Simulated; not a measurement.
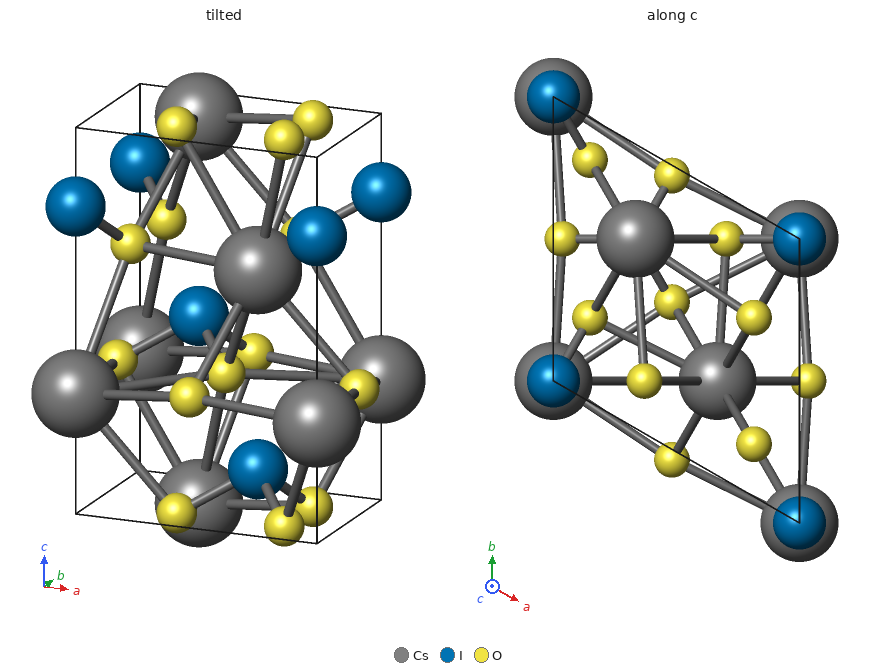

An orthographic ball-and-stick view of the structure, slightly off an axis and along the c axis. The edges of the conventional unit cell are marked. Cell: a = 6.222 Å, b = 6.222 Å, c = 7.532 Å, α = 90.00°, β = 90.00°, γ = 120.00°.

- The stoichiometry is CsIO3.
- It belongs to space group R3m (No. 160) and has a rhombohedral (trigonal R) lattice.
- The cell holds 15 atoms (3 Cs, 3 I, 9 O), Z = 3.
- Counting contacts within bonding distance, the coordination numbers are Cs 12, I 3 and O 5.

Starting structure: a measured structure from the Crystallography Open Database. It was relaxed with DFT PBEsol, scalar-relativistic, plane waves, PAW under a constraint or pressure on the cell, so some stress remains.

At this level of theory the cell isn't at rest (compressed, at 6 GPa), so its distances can differ from those at equilibrium, the more so the softer the solid.

Run time: the PBEsol cell relaxation behind this (5 atoms in its input) needed 65 s of wall time on 2 threads (processor not recorded). The program was a development build.
